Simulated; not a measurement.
```cif
data_structure
_symmetry_space_group_name_H-M 'P 1'
_symmetry_Int_Tables_number 1
_cell_length_a 3.6351
_cell_length_b 3.6351
_cell_length_c 5.7204
_cell_angle_alpha 90.000
_cell_angle_beta 90.000
_cell_angle_gamma 120.000
_cell_volume 65.46
loop_
_atom_site_label
_atom_site_type_symbol
_atom_site_fract_x
_atom_site_fract_y
_atom_site_fract_z
_atom_site_occupancy
Zr1 Zr 0.00000 0.00000 0.00000 1
S1 S 0.66667 0.33333 0.74473 1
S2 S 0.33333 0.66667 0.25527 1
```

Space group P-3m1; a structure from a database of computed crystals, not necessarily the ambient phase.

Method: DFT PBE+D3(BJ), scalar-relativistic, plane waves, PAW.

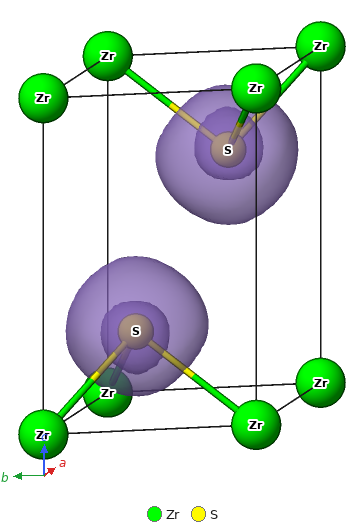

ZrS$_{2}$. Isosurface of the electron localisation function at 0.75 (purple), seen at an oblique angle. Core shells and regions of very low density are left out. Sticks mark near contacts.

**Describe the localisation domains.**

The surface consists of two regions wrapped around S (the valence shell of each), counted in one cell of 3 atoms. Any copies at cell faces, edges or corners count once. Profiles from the grid: Zr–S (2.56 Å): the ELF peaks at about 0.85 in the valence shell of S, 0.8 Å from its nucleus, and is about 0.40 at the midpoint.

Time and hardware: a run of the PBE+D3(BJ) cell relaxation behind this (3 atoms in its input) took 18 s on one thread of Intel Xeon 6975P-C (Granite Rapids), with a peak memory of 0.45 GiB. Launch command: `dft run input.yaml --threads 1 --pin off --max-ram 2560MiB --backend cpu --events-out ev --progress --plain --runs-dir out`. The host was shared, and the program was a development build.
